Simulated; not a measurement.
Structure data:

```
S V
1.0
     5.85400    0.00000    0.00000
     0.00000    3.31000    0.00000
     0.00000    0.00000    5.82500
S V
4 4
Direct
  0.22000 0.25000 0.42000
  0.28000 0.75000 0.92000
  0.72000 0.25000 0.08000
  0.78000 0.75000 0.58000
  0.01000 0.25000 0.81000
  0.49000 0.75000 0.31000
  0.51000 0.25000 0.69000
  0.99000 0.75000 0.19000
```

Q: Characterise the structure given above.

A: This is VS. Symmetry: Pnma (No. 62), primitive orthorhombic lattice. One cell contains 4 V, 4 S, 8 atoms in all. Within bonding distance, the neighbour counts come to V 8 and S 6. Some metal-metal contacts may not be counted.

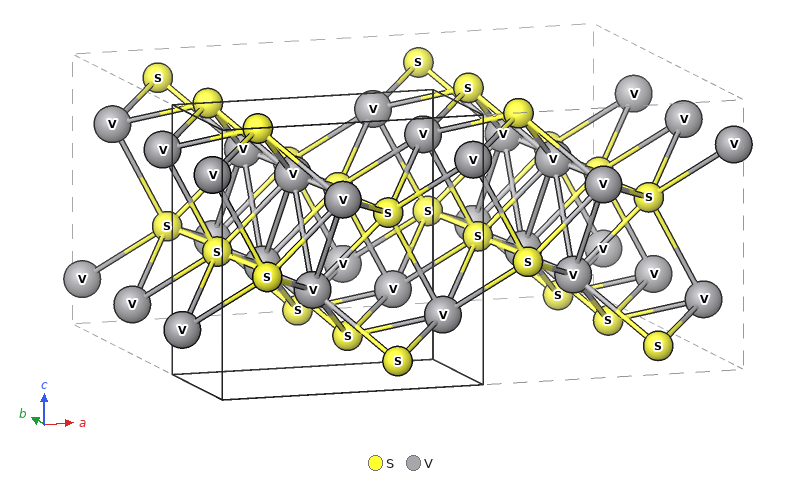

The image is a ball-and-stick drawing of a crystal, viewed slightly off an axis. The solid frame is a single conventional unit cell within a 2×3×1 block.

The cell started as a structure as deposited in the Crystallography Open Database. Earlier steps of the study may have refined or changed the cell and positions. A calculation with the program used it as input.

At this level of theory the cell isn't at rest (stretched, at -4 GPa), so its distances can differ from those at equilibrium, the more so the softer the solid.

Time and hardware: the run behind this (8 atoms in its input) needed 30 s of wall time on 2 threads (processor not recorded). The program was a development build.
